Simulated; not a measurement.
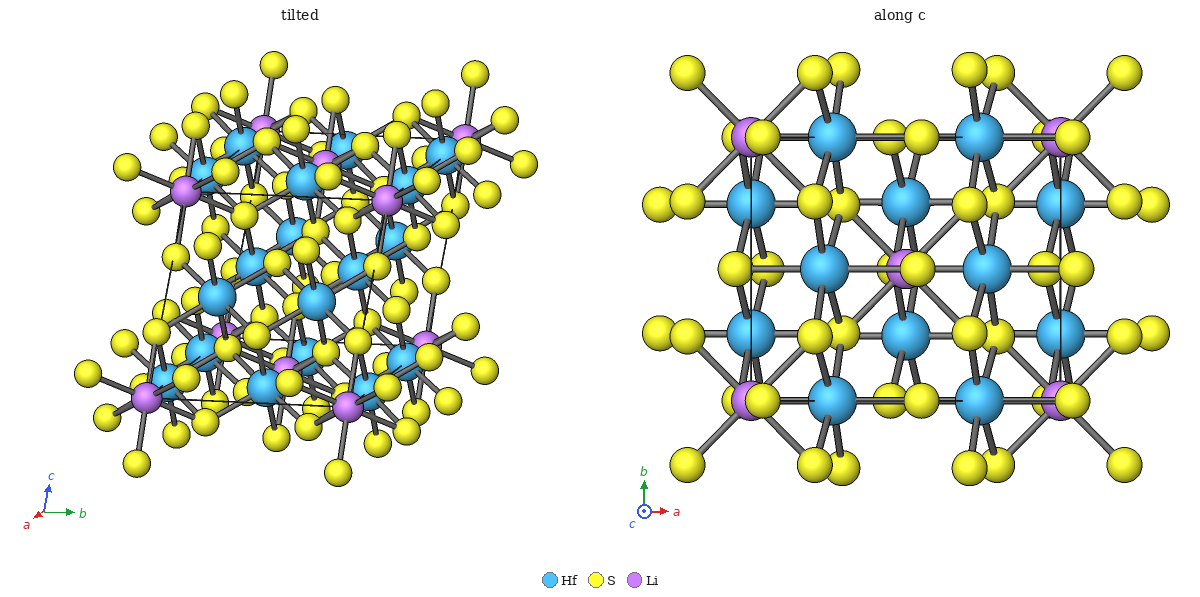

Structure drawing (ball-and-stick), viewed slightly off an axis and along the c axis. The lines enclose the conventional unit cell; boundary atoms appear with their images. A few atoms beyond the faces are included. Cell: a = 11.541 Å, b = 7.212 Å, c = 8.503 Å, α = 90.00°, β = 132.74°, γ = 90.00°.

The solid is LiHf$_{4}$S$_{8}$. The structure has C2/m (No. 12) symmetry and a base-centred monoclinic lattice. Counting shared atoms by their share gives 2 Li, 8 Hf, 16 S, or 26 atoms. Each Hf atom is coordinated by six S in an octahedral arrangement at about 2.5 to 2.6 Å. The Li atoms are each bonded to six S in an octahedral arrangement at about 2.5 Å. S takes three kinds of site: 4i with three Hf and one Li (about 2.6 Å to Hf, 2.5 Å to Li); 4i with three Hf in a trigonal pyramidal arrangement at about 2.5 Å; 8j with three Hf and one Li (about 2.5 to 2.6 Å to Hf, 2.5 Å to Li). Some metal-metal contacts may not be counted. With all bonds counted the structure is a three-dimensional framework. Leaving out the bonds to Li, what remains is HfS2 layers parallel to (20-1).

The starting point was a structure listed in the Materials Project, repeated into a supercell with a point defect put in. Later steps of the study changed the cell or its atoms. A calculation with the program used it as input.

Cost: a run of the PBE+D3(BJ) path search behind this (13 atoms in its input) took 5 min on 4 threads of Arm Neoverse V1, with a peak memory of 1.7 GiB. Command: `dft run input.yaml --threads 4 --pin off --max-ram 8192MiB --backend cpu --events-out ev --progress --plain --runs-dir out`. The host was shared with other jobs. The program was a development build.
